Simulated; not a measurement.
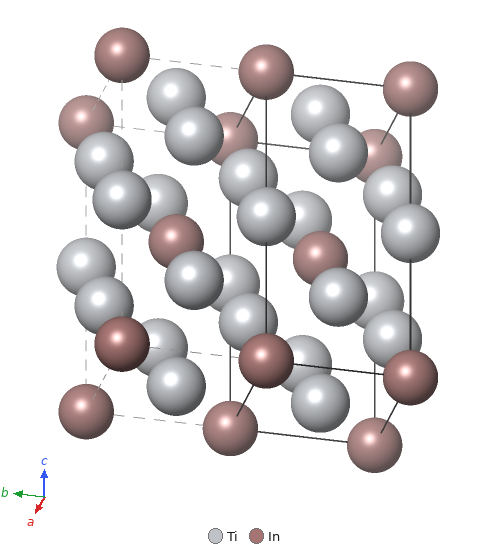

This spheres-only model is shown from a general direction. A 1×2×1 array of cells is drawn; the conventional unit cell has the solid edges.

What is this?

Composition: Ti3In. Its lattice is body-centred tetragonal, its space group I4/mmm (No. 139). The cell comprises 2 formula units: 6 Ti, 2 In. Each Ti has eight Ti and four In in a cuboctahedral arrangement. Each In atom has twelve Ti in a cuboctahedral arrangement around it.

The structure was taken from a structure listed in the Materials Project. The cell was then strained or its atoms displaced on purpose. The program was used for an electronic-structure calculation on it.

At this level of theory the cell isn't at rest (stretched, at -11 GPa), so its distances can differ from those at equilibrium, the more so the softer the solid.

Cost: the PBEsol single point behind this (4 atoms in its input) took 18 s of wall time on one thread (processor not recorded). The program was a development build.
